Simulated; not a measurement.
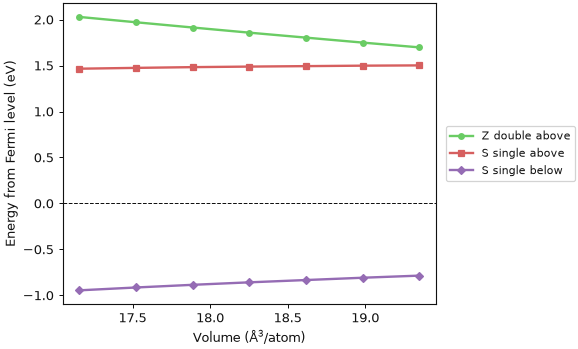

Levels at named k points against volume, from the Fermi level of each run. Each is named by its point, its degeneracy (spin aside) and its side of the Fermi level at the middle volume, where it is the nearest level on that side.

System: Ge, space group Cmcm, close to P6_3/mmc, 2 atoms in the primitive cell. The cell is scaled at fixed shape and fractional positions; at the middle volume, a = 2.99 Å, b = 2.99 Å, c = 4.73 Å, α = 90.00°, β = 90.00°, γ = 120.33°. Level of theory: LDA, all-electron LAPW, no spin polarisation, no spin-orbit coupling, 10×10×6 k mesh, Fermi-Dirac smearing of 0.05 eV.

> How does each level move against the Fermi level from 17.16 Å³/atom to 19.35 Å³/atom?

Z double above goes from +2.03 to +1.70 eV, S single above stays near +1.49 eV and S single below goes from −0.94 to −0.79 eV.

> Does any of these levels cross the Fermi level?

No: each stays on its side over the whole range; the nearest approach is 0.79 eV.

```csv
volume,Z double above (eV),S single above (eV),S single below (eV)
17.16 Å³/atom,2.03,1.47,−0.94
17.52 Å³/atom,1.97,1.48,−0.91
17.89 Å³/atom,1.91,1.48,−0.89
18.25 Å³/atom,1.86,1.49,−0.86
18.62 Å³/atom,1.80,1.49,−0.83
18.98 Å³/atom,1.75,1.50,−0.81
19.35 Å³/atom,1.70,1.50,−0.79
```

This isn't the form of Ge at room conditions, which is diamond. The Fermi level is that of this mesh and smearing. The pressure runs from 4 to −5 GPa along the series.

Cost: 7 timed runs behind this (LDA single point; inputs of 2 atoms) took 18 to 20 s of wall time each (median 19 s), on one thread of Arm Neoverse V2. Launch command: `dft run input.yaml --threads 1 --pin off --max-ram 3072MiB --backend cpu --events-out ev --progress --plain --runs-dir out`. The hosts were shared with other jobs. The program was a development build.
